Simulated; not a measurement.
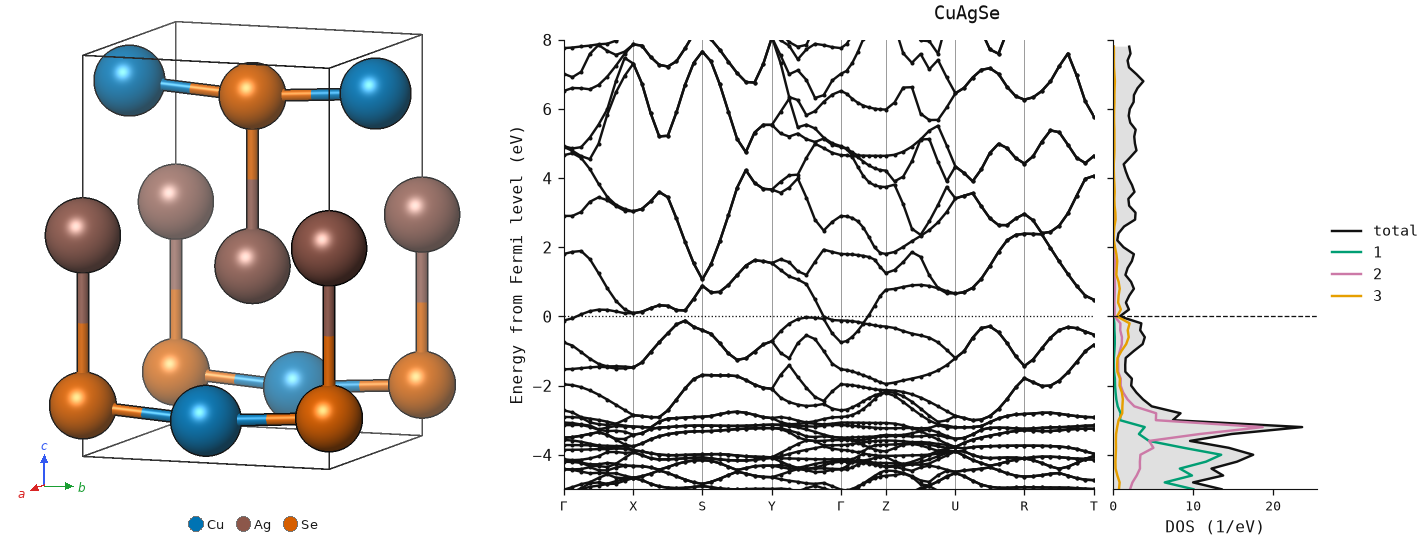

Band structure and density of states, beside the structure. Energies are counted from the Fermi level. The path runs straight from each named point to the next. The partial curves are projected on atomic shells; they sum to less than the total at higher energies, where shells without a projector contribute.

Calculation on CuAgSe, space group Pmmn, 6 atoms in the cell.

DFT, PBE, all-electron LAPW, scalar-relativistic, no spin polarisation, 9×8×6 k mesh.

**The numbered curves are projections. Which is which? The candidates: Ag 4d, Cu 3d, Se 4p.**

1 is Ag 4d; 2 is Cu 3d; 3 is Se 4p.

**Does this material conduct, going by its bands?**

A metal: bands cross the Fermi level along this path.

The atoms aren't at rest in this cell (largest force 2.3 eV/Å), so the relaxed material can differ. The cell is at 22 GPa in this functional.

Run time: the run behind this (6 atoms in its input) took 3.8 min (wall time) on 2 threads (processor not recorded). The program was a development build.
